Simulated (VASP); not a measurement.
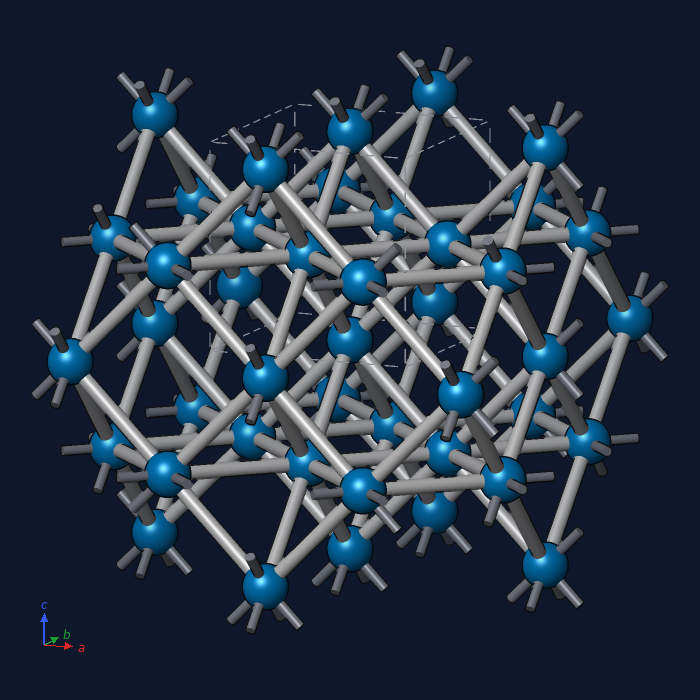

The picture shows a finite piece of the underlying net of a crystal structure, nodes on the atoms' positions. Nodes are coloured by topological kind. Edges to nodes outside the piece are drawn as stubs.

Classify the net: periodicity, connectivity, name.

A uninodal 8-connected, three-periodic net. It is the reo net, known from the oxygen array of ReO3.

Give point symbol and coordination sequence.

3^8.4^8.5^8.6^4, sequence 8, 30, 68, 126.

The net was derived as follows. PrSn₃ (space group Pm-3m, No. 221). Coordinates: an entry of the Crystallography Open Database, as set up for an electronic-structure calculation. Bonds are taken as Sn–Sn below 3.8 Å; Pr is left out of the net, as the electropositive filling of the structure. Simplification: prune 0- and 1-connected atoms, fold 2-connected ones into links. Sn is an 8-connected node.

Cost: the PBE single point behind this (4 atoms in its input) took 7.3 min on one MPI rank of Intel Xeon Platinum 8375C (Ice Lake). Launch command: `mpirun -np 1 vasp_std > vasp.out`. The host was shared, so the time is rough.
